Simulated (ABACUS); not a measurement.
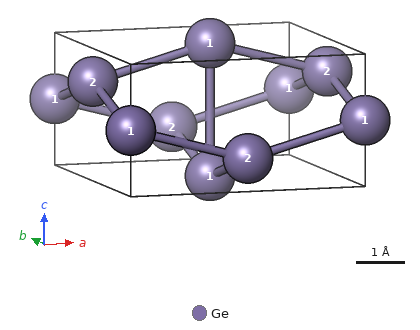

The input geometry (ball-and-stick view of the cell 2 times as large as that of the calculation, set on its symmetry axes, seen slightly off an axis; atoms are numbered from 1 in the order of the input).

# Ge: geometry relaxation (part 1 of 3)

System: Ge (I4₁/amd, 2 atoms in the cell).
Method: Kohn-Sham DFT of a periodic cell, B86bPBE, PseudoDojo NC SR 0.4.1 PBE standard, no spin polarisation (ABACUS 3.10.1).

The structure derives from a Materials Project entry.

Log
```
ABACUS v3.10.1

               Atomic-orbital Based Ab-initio Computation at UStc

 ------------------------------------------------------------------------------------

 READING GENERAL INFORMATION
                           global_out_dir = OUT.Ge/
                           global_in_card = INPUT
                               pseudo_dir = ./
                              orbital_dir =
                                    DSIZE = 4
                                    GSIZE = 1

 READING UNITCELL INFORMATION
                                    ntype = 1
                  lattice constant (Bohr) = 1.88973
              lattice constant (Angstrom) = 1

 READING ATOM TYPE 1
                               atom label = Ge
                      L=0, number of zeta = 1
                      L=1, number of zeta = 1
                      L=2, number of zeta = 1
             number of atom for this type = 2

                        TOTAL ATOM NUMBER = 2
DIRECT COORDINATES
    atom                   x                   y                   z     mag                  vx                  vy                  vz
taud_Ge1            0.5000000000        0.5000000000        0.0000000000  0.0000        0.0000000000        0.0000000000        0.0000000000
taud_Ge2            0.2500000000        0.7500000000        0.5000000000  0.0000        0.0000000000        0.0000000000        0.0000000000

                          Volume (Bohr^3) = 250.014
                             Volume (A^3) = 37.0481

 Lattice vectors: (Cartesian coordinate: in unit of a_0)
             -2.57449            +2.57449            +1.39741
             +2.57449            -2.57449            +1.39741
             +2.57449            +2.57449            -1.39741
 Reciprocal vectors: (Cartesian coordinate: in unit of 2 pi/a_0)
                   +0           +0.194213           +0.357804
            +0.194213                  +0           +0.357804
            +0.194213           +0.194213                  +0
 The esolver type has been set to : ksdft_pw

                PAO radial cut off (Bohr) = 10

 Read in pseudopotential file is Ge.upf
                     pseudopotential type = NC
          exchange-correlation functional = PBE
                 nonlocal core correction = 1
                        valence electrons = 14
                                     lmax = 2
                           number of zeta = 3
                     number of projectors = 6
                           L of projector = 0
                           L of projector = 0
                           L of projector = 1
                           L of projector = 1
                           L of projector = 2
                           L of projector = 2
 XC functional updated to : GGA_X_B86_MGC+GGA_C_PBE
          exchange-correlation functional = GGA_X_B86_MGC+GGA_C_PBE
     initial pseudo atomic orbital number = 18

 SETUP THE ELECTRONS NUMBER
            electron number of element Ge = 14
      total electron number of element Ge = 28
            AUTOSET number of electrons:  = 28
                           occupied bands = 14
                                   NBANDS = 18
                                   NLOCAL = 18

%%%%%%%%%%%%%%%%%%%%%%%%%%%%%%%%%%%%%%%%%%%%%%%%%%%%%%%%%%%%%%%%%%%%%%%%%%%%%%%%%%%%%%%%%%%%%%%%%%%%%%%%%%
 Warning: the number of valence electrons in pseudopotential > 4 for Ge: [Ar] 3d10 4s2 4p2
 Pseudopotentials with additional electrons can yield (more) accurate outcomes, but may be less efficient.
 If you're confident that your chosen pseudopotential is appropriate, you can safely ignore this warning.
%%%%%%%%%%%%%%%%%%%%%%%%%%%%%%%%%%%%%%%%%%%%%%%%%%%%%%%%%%%%%%%%%%%%%%%%%%%%%%%%%%%%%%%%%%%%%%%%%%%%%%%%%%

 SETUP THE PLANE WAVE BASIS
 energy cutoff for charge/potential (unit:Ry) = 316
            fft grid for charge/potential = [ 45, 45, 45 ]
                        fft grid division = [ 1, 1, 1 ]
        big fft grid for charge/potential = [ 45, 45, 45 ]
                                     nbxx = 91125
                                     nrxx = 91125

 SETUP PLANE WAVES FOR CHARGE/POTENTIAL
                    number of plane waves = 23671
                         number of sticks = 905

 PARALLEL PW FOR CHARGE/POTENTIAL
     PROC   COLUMNS(POT)             PW
        1            905          23671
 --------------- sum -------------------
        1            905          23671
                            number of |g| = 1389
                                  max |g| = 28.5226
                                  min |g| = 0

----------- Double Check Mixing Parameters Begin ------------
mixing_type: broyden
mixing_beta: 0.7
mixing_gg0: 1
mixing_gg0_min: 0.1
mixing_ndim: 8
----------- Double Check Mixing Parameters End ------------

 LATTICE VECTORS: (CARTESIAN COORDINATE: IN UNIT OF A0)
             -2.57449            +2.57449            +1.39741
             +2.57449            -2.57449            +1.39741
             +2.57449            +2.57449            -1.39741
                       right hand lattice = 1
                                   NORM_A = 3.89984
                                   NORM_B = 3.89984
                                   NORM_C = 3.89984
                           ALPHA (DEGREE) = 97.377
                           BETA  (DEGREE) = 97.377
                           GAMMA (DEGREE) = 138.005

 The lattice vectors have been changed (STRU_SIMPLE.cif)

(for optimal symmetric configuration:)
                             BRAVAIS TYPE = 6
                     BRAVAIS LATTICE NAME = 06. Tetrogonal I (body-centered)
                                    ibrav = 6
                                    IBRAV = 6
                                  BRAVAIS = BODY CENTERED TETROGONAL CELL
                       LATTICE CONSTANT A = 5.14898
                                C/A RATIO = 0.542792
Original cell was already a primitive cell.
                        ROTATION MATRICES = 16
              PURE POINT GROUP OPERATIONS = 8
                   SPACE GROUP OPERATIONS = 16
                                       C2 = 3
                                       C3 = 0
                                       C4 = 0
                                       C6 = 0
                                       S1 = 2
                                       S3 = 0
                                       S4 = 2
                                       S6 = 0
                              POINT GROUP = D_2d
               POINT GROUP IN SPACE GROUP = D_4h

 SETUP K-POINTS
                                    nspin = 1
                   Input type of k points = Monkhorst-Pack(Gamma)
                                   nkstot = 729
                       right hand lattice = 1
(for reciprocal lattice: )
                             BRAVAIS TYPE = 6
                     BRAVAIS LATTICE NAME = 06. Tetrogonal I (body-centered)
                                    ibrav = 6
                       right hand lattice = 1
(for k-lattice: )
                             BRAVAIS TYPE = 6
                     BRAVAIS LATTICE NAME = 06. Tetrogonal I (body-centered)
                                    ibrav = 6
                       right hand lattice = 1
                        ROTATION MATRICES = 16
                               nkstot_ibz = 75
K-POINTS REDUCTION ACCORDING TO SYMMETRY
     IBZ    DIRECT_X    DIRECT_Y    DIRECT_Z  WEIGHT  ibz2bz
       1  0.00000000  0.00000000  0.00000000  0.0014       0
       2 -0.11111111  0.00000000  0.11111111  0.0110       1
       3 -0.22222222  0.00000000  0.22222222  0.0110       2
       4 -0.33333333  0.00000000  0.33333333  0.0110       3
       5 -0.44444444  0.00000000  0.44444444  0.0110       4
       6  0.11111111  0.11111111 -0.22222222  0.0110      10
       7 -0.11111111 -0.22222222  0.33333333  0.0219      11
       8 -0.11111111 -0.33333333  0.44444444  0.0219      12
       9  0.44444444  0.11111111  0.44444444  0.0219      13
      10 -0.11111111  0.44444444 -0.33333333  0.0219      14
      11 -0.33333333  0.11111111  0.22222222  0.0219      15
      12 -0.22222222  0.11111111  0.11111111  0.0219      16
      13 -0.11111111  0.11111111  0.00000000  0.0055      17
      14 -0.22222222 -0.22222222  0.44444444  0.0110      20
      15  0.33333333  0.22222222  0.44444444  0.0219      21
      16  0.44444444  0.22222222  0.33333333  0.0219      22
      17 -0.22222222  0.44444444 -0.22222222  0.0219      23
      18 -0.22222222  0.33333333 -0.11111111  0.0219      24
      19 -0.22222222  0.22222222  0.00000000  0.0055      25
      20  0.33333333  0.33333333  0.33333333  0.0110      30
      21  0.44444444  0.33333333  0.22222222  0.0219      31
      22 -0.44444444  0.33333333  0.11111111  0.0219      32
      23 -0.33333333  0.33333333  0.00000000  0.0055      33
      24  0.44444444  0.44444444  0.11111111  0.0110      40
      25 -0.44444444  0.44444444  0.00000000  0.0055      41
      26 -0.11111111 -0.11111111  0.33333333  0.0110      91
      27 -0.11111111 -0.22222222  0.44444444  0.0219      92
      28  0.44444444  0.11111111  0.33333333  0.0219      93
      29 -0.11111111  0.11111111  0.11111111  0.0055      98
      30  0.22222222  0.22222222  0.44444444  0.0110     101
[... 45 further k points ...]

                               nkstot now = 75
[... K-POINTS DIRECT COORDINATES: 75 rows ...]

           k-point number in this process = 19
       minimum distributed K point number = 18
[... stars of the k points ...]

[... K-POINTS CARTESIAN COORDINATES: 19 rows ...]

[... K-POINTS DIRECT COORDINATES: 19 rows ...]

 SETUP PLANE WAVES FOR WAVE FUNCTIONS
     energy cutoff for wavefunc (unit:Ry) = 79
              fft grid for wave functions = [ 45, 45, 45 ]
                    number of plane waves = 4133
                         number of sticks = 285

 PARALLEL PW FOR WAVE FUNCTIONS
     PROC   COLUMNS(POT)             PW
        1            285           4133
 --------------- sum -------------------
        1            285           4133

 SETUP NONLOCAL PSEUDOPOTENTIALS IN PLANE WAVE BASIS
 Ge non-local projectors:
 projector 1 L=0
 projector 2 L=0
 projector 3 L=1
 projector 4 L=1
 projector 5 L=2
 projector 6 L=2
      TOTAL NUMBER OF NONLOCAL PROJECTORS = 36

 Init Non-Local PseudoPotential table :
 Init Non-Local-Pseudopotential done.

                                     npwx = 2987

 Make real space PAO into reciprocal space.
       max mesh points in Pseudopotential = 1001
     dq(describe PAO in reciprocal space) = 0.01
                                    max q = 1785

 number of pseudo atomic orbitals for Ge is 3
WARNING: norm of atomic wavefunction # 3 of atomic type Ge is 0.999795, renormalized

 -------------------------------------------
 STEP OF RELAXATION : 1
 -------------------------------------------
                                 init_chg = atomic

 PW ALGORITHM --------------- ION=   1  ELEC=   1--------------------------------
 Notice: Threshold on eigenvalues was too large.
 hsover_error=0.28 > DRHO=0.00769252
 Origin diag ethr = 0.01
 New diag ethr = 2.74733e-05

 Density error is 0.00744871509996
                          Error Threshold = 2.74732898823e-05
----------------------------------------------------------
     Energy           Rydberg                 eV
----------------------------------------------------------
 E_KohnSham     -357.5092987930      -4864.1635515699
 E_Harris       -358.3519035856      -4875.6277779102
 E_Fermi        0.9147374482         12.4456414689
----------------------------------------------------------

 PW ALGORITHM --------------- ION=   1  ELEC=   2--------------------------------

 Density error is 0.000603551766828
                          Error Threshold = 2.66025539284e-05
----------------------------------------------------------
     Energy           Rydberg                 eV
----------------------------------------------------------
 E_KohnSham     -357.5100164340      -4864.1733155756
 E_Harris       -357.5714786069      -4865.0095513394
 E_Fermi        0.9114610572         12.4010638835
----------------------------------------------------------

 PW ALGORITHM --------------- ION=   1  ELEC=   3--------------------------------

 Density error is 4.8058853978e-05
                          Error Threshold = 2.15554202439e-06
----------------------------------------------------------
     Energy           Rydberg                 eV
----------------------------------------------------------
 E_KohnSham     -357.5100977135      -4864.1744214406
 E_Harris       -357.4657746177      -4863.5713747849
 E_Fermi        0.9113228635         12.3991836613
----------------------------------------------------------

 PW ALGORITHM --------------- ION=   1  ELEC=   4--------------------------------

 Density error is 6.69749762009e-06
                          Error Threshold = 1.71638764207e-07
----------------------------------------------------------
     Energy           Rydberg                 eV
----------------------------------------------------------
 E_KohnSham     -357.5101022846      -4864.1744836331
 E_Harris       -357.5378084168      -4864.5514449012
 E_Fermi        0.9115985692         12.4029348303
----------------------------------------------------------

 PW ALGORITHM --------------- ION=   1  ELEC=   5--------------------------------

 Density error is 6.06117294437e-08
                          Error Threshold = 2.39196343575e-08
----------------------------------------------------------
     Energy           Rydberg                 eV
----------------------------------------------------------
 E_KohnSham     -357.5101034993      -4864.1745001605
 E_Harris       -357.5107429112      -4864.1831998048
 E_Fermi        0.9115329925         12.4020426136
----------------------------------------------------------

 PW ALGORITHM --------------- ION=   1  ELEC=   6--------------------------------

 Density error is 1.8662690157e-09
                          Error Threshold = 2.16470462299e-10
----------------------------------------------------------
     Energy           Rydberg                 eV
----------------------------------------------------------
 E_KohnSham     -357.5101035250      -4864.1745005103
 E_KS(sigma->0) -357.5098608170      -4864.1711982983
 E_Harris       -357.5096981020      -4864.1689844474
 E_band         -13.9698707081       -190.0698419539
 E_one_elec     -136.0927317542      -1851.6366082425
 E_Hartree      90.2402213065        1227.7811985487
 E_xc           -87.5742385556       -1191.5086423680
 E_Ewald        -224.0828691056      -3048.8038440245
 E_entropy(-TS) -0.0004854160        -0.0066044240
 E_descf        0.0000000000         0.0000000000
 E_exx          0.0000000000         0.0000000000
 E_Fermi        0.9115440832         12.4021935091
----------------------------------------------------------

 charge density convergence is achieved
 final etot is -4864.1745005 eV
 EFERMI = 12.402193509 eV
```

Launch command: `OMP_NUM_THREADS=1 mpirun -np 4 abacus > log`.
